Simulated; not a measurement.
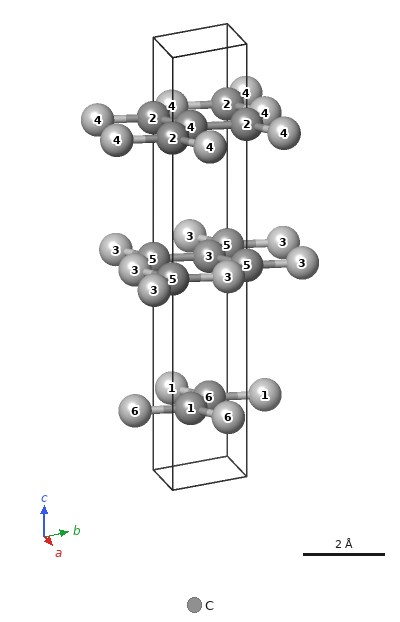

The structure (ball-and-stick view of the cell of the calculation, set on other vectors, seen slightly off an axis; neighbours outside the cell are drawn fainter; atoms are numbered from 1 in the order of the input).

## Single-point calculation, with input and output: C

System: C (P-3m1, 6 atoms in the cell).
Method: DFT, PBEsol, plane waves, PAW, no spin polarisation.

The structure derives from an entry of the Crystallography Open Database. Some settings of this run were made unusual or wrong on purpose. Figures and captions count atoms from 1; the log counts them from 0 in places.

## Input file
```yaml
crystal:
  lattice:
    - [-2.458910253, 0.0, 0.0]
    - [-1.2294551265, -2.1294787447, 0.0]
    - [0.0, 0.0, 11.0443044874]
  atoms:
    - { symbol: C, position: [0.6666666667, 0.6666666667, 0.1628512416] }
    - { symbol: C, position: [1.0, 0.0, 0.8144271738] }
    - { symbol: C, position: [0.3333333333, 0.3333333333, 0.4886392077] }
    - { symbol: C, position: [0.6666666667, 0.6666666667, 0.8144800778] }
    - { symbol: C, position: [1.0, 1.0, 0.4886921117] }
    - { symbol: C, position: [0.3333333333, 0.3333333333, 0.1629041456] }
basis:
  ecutwfc: 420
kpoints:
  mp_grid: { grid: [15, 15, 3] }
hamiltonian:
  xc: pbesol
scf:
  occupations: { method: fixed }
  max_iter: 75
output:
  forces: true
  eigenvalues: true
  stress: true
```

Machine: 2 threads of Arm Neoverse V2, 24 GiB of memory available, shared host.

Launch command:
```bash
dft run input.yaml --threads 2 --pin off --max-ram 5120MiB --backend cpu --events-out ev --progress --plain --runs-dir out
```

## Log
```
Engine: dft, aarch64-unknown-linux-gnu
Pseudopotentials: kind: paw
Pseudopotential: C, paw, valence charge 4, recommended cutoff 420 eV (normal), C.paw
Functional definition: PBEsol
  exchange = pbesol_x
  correlation = pbesol_c
Crystal: 6 atoms, lattice volume = 57.830 Å³
Basis set: ecut = 420 eV, 1099 PW (Γ), exchange–correlation on 36×36×150 points (8 copies of the dense FFT grid, shifted against one another)
Bands: 18, of which v1, the nominal top of the filled ones, is band 12 counted from 1 (11 counted from 0)
Symmetry: 12 space group operations
Space group: P-3m1 (ITA 164), of the structure as read, at distance tolerance 3.9e-5 Å
k-points: 73 of 675
Non-local potential: C, projectors of the file, l = 0: 2, l = 1: 2, l = 2: 1
PAW form: soft (Blöchl's): semilocal exchange-correlation on the pseudo side does not see the compensation charge
PAW frozen core: C, regenerated for the run's functional, and the local potential with it (the file was generated under x = pbe(κ = 0.804, μ = 0.2195149727645171), c = pbe(β = 0.06672455060314922))
PAW one-centre angular grid: C, 110 points (default); XC on 64 Gauss nodes
Initial density: superposition of atomic densities (neutral atoms: chi_scale 0, normalization atom), corrected by the library's trained network
Initial wavefunctions: pseudopotential atomic-orbital guess
Functional: x = pbesol(κ = 0.804, μ = 0.12345679012345678), c = pbesol(β = 0.046)
SCF iter   1: F=—  HF=-1480.141704 eV  |F-HF|=—  |Δ(HF+E_count)|=         —  Δρ=3.64e-3  dr2=4.16e-3  ethr=1.77e-3  ⟨swp⟩=4.7  Hψ=5659  notcnv=0  defer=253
preconditioner: auto → none  [insulator: Δε(μ)=0.276 eV  Ē_g=15.559 eV  n_scr=8 (ndim 8)  ℏωp=23.9 eV  f_vac=0.089  ε∞_Penn≈3.4]
SCF iter   2: F=—  HF=-1480.141933 eV  |F-HF|=—  |Δ(HF+E_count)|=   2.29e-4  Δρ=1.67e-3  dr2=9.90e-4  ethr=1.73e-5  ⟨swp⟩=2.4  Hψ=2813  notcnv=0  defer=289
SCF iter   3: F=—  HF=-1480.142494 eV  |F-HF|=—  |Δ(HF+E_count)|=   5.61e-4  Δρ=7.37e-4  dr2=1.99e-3  ethr=4.13e-6  ⟨swp⟩=2.6  Hψ=2158  notcnv=0  defer=216
automatic band count: iteration 3 solves 17 bands in place of 18: the levels show a gap, and the empty bands left out lie too high to hold charge; the band table lists the bands solved (type scf.n_extra_bands for more)
SCF iter   4: F=—  HF=-1480.142060 eV  |F-HF|=—  |Δ(HF+E_count)|=   4.34e-4  Δρ=1.39e-4  dr2=2.52e-6  ethr=4.13e-6  ⟨swp⟩=2.2  Hψ=1806  notcnv=0  defer=217
SCF iter   5: F=—  HF=-1480.142078 eV  |F-HF|=—  |Δ(HF+E_count)|=   1.83e-5  Δρ=5.59e-5  dr2=4.95e-7  ethr=1.05e-8  ⟨swp⟩=2.0  Hψ=2087  notcnv=0  defer=133
SCF iter   6: F=—  HF=-1480.142079 eV  |F-HF|=—  |Δ(HF+E_count)|=   1.45e-6  Δρ=1.55e-5  dr2=1.20e-7  ethr=4.17e-10  ⟨swp⟩=10.7  Hψ=7371  notcnv=0
SCF iter   7: F=-1480.142079 eV  HF=-1480.142079 eV  |F-HF|=2.40e-9  |Δ(HF+E_count)|=   1.23e-8  Δρ=2.00e-6  dr2=1.40e-9  ethr=4.17e-10  ⟨swp⟩=4.0  Hψ=4007  notcnv=0
SCF 1 converged in 7 iterations: F = -1480.142079 eV  dr2 = 1.40e-9
  greatest PAW one-centre occupation: 0.672 electrons in one spin orbital (limit 2), on the C atom at site 5 (counted from 0), in its partial waves of l = 0
```

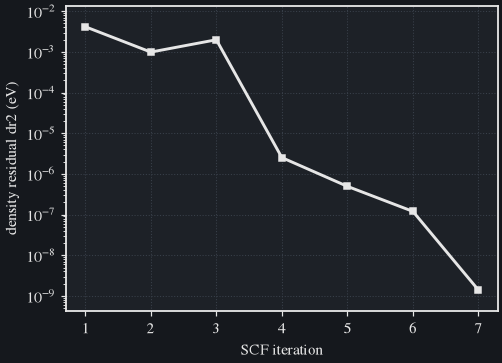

Convergence of the self-consistent field: density residual dr2 against the SCF iteration. The residual comes down, with one marked jump up, by a factor of about 2, at step 3.

```
SCF converged after 7 iterations
Free energy (F): -1480.142079 eV
Harris-Foulkes:  -1480.142079 eV  (|F-HF|=2.40e-9)
Internal energy: -1480.142079 eV  (E = F + TS)
E sigma→0 (E₀):  -1480.142079 eV
Fermi energy:    5.837218 eV
--- Per-component energies (eV) ---
  E_band       = -76.201232
  E_kinetic    = 544.835797
  E_local      = -1081.562517  (includes V_loc(G=0)·N_el)
  E_nonlocal   = 164.505743
  E_hartree    = 346.264126
  E_xc         = -285.488064
  E_vxc        = -354.799921  (∫ρ·V_xc dr)
  E_paw        = -572.884117  (= ΣΔE_a)
  E_vpaw       = -41.708293  (= ΣTr[D̂ρ^β])
  E_aug_tail   = 0.000050  (compensation charges beyond the density's cutoff)
  E_ewald      = -595.939701
  E_core_change = 0.126603  (= ΣΔE_core)
  E_smearing   = -0.000000  (= −TS)
  E_closure    = -0.000000  (closes the sum)
  Σ components = -1480.142079   (vs F -1480.142079, Δ=0.00e0)
--- Forces (eV/Å), atoms counted from 1 ---
  atom   1  C     -0.00000000    -0.00000000    -0.00456544
  atom   2  C      0.00000000    -0.00000000     0.00567316
  atom   3  C     -0.00000000    -0.00000000    -0.00195801
  atom   4  C     -0.00000000     0.00000000     0.00456544
  atom   5  C     -0.00000000     0.00000000     0.00195801
  atom   6  C      0.00000000     0.00000000    -0.00567316
  max |Σ_I F_I| component: 1.48e-16 eV/Å
--- Stress (GPa, compression-positive) ---
        0.021564       0.000000      -0.000000
        0.000000       0.021564      -0.000000
       -0.000000      -0.000000      -0.108158
  P = ⅓ Tr σ = -0.0217 GPa (-0.217 kbar)
--- Band table (eV; the first three rows and the last of 73) ---
  k-point 0: bands = ["-13.6389", "-13.5407", "-13.5130", "-2.1158", "-1.9708", "-1.0783", "2.9813", "2.9813", "2.9816", "2.9816", "2.9874", "2.9874", "9.4203", "12.4897", "12.8729", "14.3332", "14.3332"]
  k-point 1: bands = ["-13.6245", "-13.5759", "-13.4922", "-2.2903", "-1.6481", "-1.2345", "2.9803", "2.9803", "2.9834", "2.9834", "2.9869", "2.9869", "9.8512", "11.0570", "14.1522", "14.3311", "14.3311"]
  k-point 2: bands = ["-13.5328", "-13.4354", "-13.4079", "-1.9874", "-1.8428", "-0.9546", "2.5523", "2.5585", "2.5633", "2.7525", "2.7577", "2.7621", "9.5536", "12.6100", "12.9884", "14.3803", "14.3900"]
  k-point 72: bands = ["-6.6012", "-6.6012", "-6.5891", "-6.5618", "-6.5490", "-6.5490", "-4.6841", "-4.6841", "-4.6822", "5.7513", "5.7513", "5.8319", "6.1188", "6.2006", "6.2006", "16.2585", "16.2727"]
```

## Outcome

| quantity | value |
| --- | --- |
| outcome | converged |
| space group (tolerance 0.01 Å) | P-3m1 (164) |
| electrons treated | 24 |
| free energy | −1480.1421 eV |
| Fermi energy | 5.837 eV |
| gap on the k-point mesh | 0.28 eV |
| pressure | −0.02 GPa |
| largest force (length of the vector) | 0.006 eV/Å |
| wall time | 1.9 s (CPU time 3.7 s) |
| peak memory | 0.32 GiB |

## Remarks

A setting was made wrong on purpose: fixed occupations whatever the gap (`scf.occupations`). It hardly changed the energy here: the run converged to that of the sound run within 1 meV per atom.
